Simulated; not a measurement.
System: Zr2Rh.

Space group Ibam. The cell comes from a database of computed structures, not from a measurement.

```yaml
crystal:
  lattice:
    - [6.47754, 0.00000, 0.00000]
    - [0.00000, 6.49600, 0.00000]
    - [0.00000, 0.00000, 5.67967]
  atoms:
    - { symbol: Zr, position: [0.16795, 0.83194, 0.00000] }
    - { symbol: Zr, position: [0.66795, 0.33194, 0.50000] }
    - { symbol: Zr, position: [0.83205, 0.16806, 0.00000] }
    - { symbol: Zr, position: [0.33205, 0.66806, 0.50000] }
    - { symbol: Zr, position: [0.33205, 0.33194, 0.00000] }
    - { symbol: Zr, position: [0.83205, 0.83194, 0.50000] }
    - { symbol: Zr, position: [0.16795, 0.16806, 0.50000] }
    - { symbol: Zr, position: [0.66795, 0.66806, 0.00000] }
    - { symbol: Rh, position: [0.50000, 0.00000, 0.25000] }
    - { symbol: Rh, position: [0.00000, 0.50000, 0.75000] }
    - { symbol: Rh, position: [0.00000, 0.50000, 0.25000] }
    - { symbol: Rh, position: [0.50000, 0.00000, 0.75000] }
```

All numbers below come from DFT PBE, scalar-relativistic, plane waves, PAW.

What makes up the frontier states of this crystal?

The calculation finds no gap at the Fermi level.
The states at the Fermi level: Zr 4d (80 %) and Rh 4d (10 %) by Löwdin projection on a minimal orbital set; in space Zr about 70 % and Rh about 30 %.

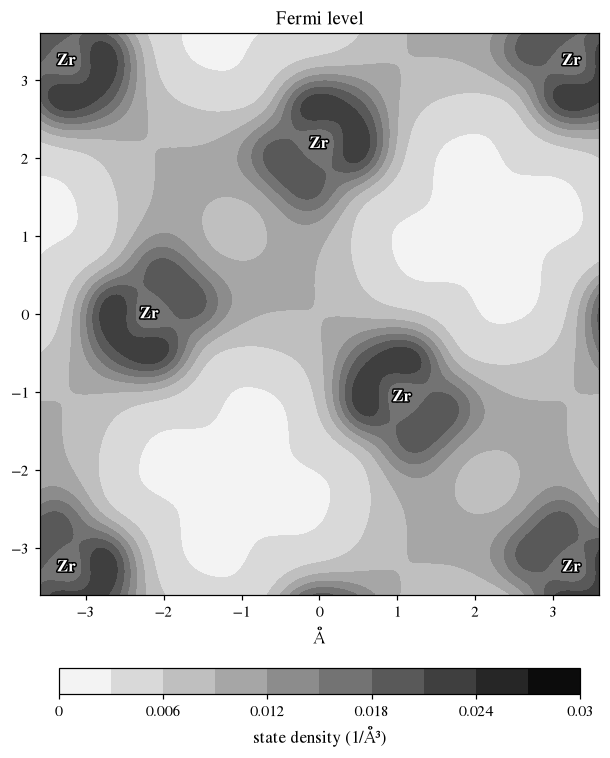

Computed densities of these states (window −0.25 to +0.25 eV about the Fermi level) on the (001) plane of the conventional cell.

In a PAW calculation such maps are meaningful between the atoms, not at the nuclei.

Of two timed runs behind this (inputs of 6 atoms), the shorter needed 20 s of wall time and the longer 29 s, on 2 threads of Arm Neoverse V2. Launch command: `dft run input.yaml --threads 2 --pin off --max-ram 4096MiB --backend cpu --events-out ev --progress --plain --runs-dir out`. The hosts were shared, and the program was a development build.
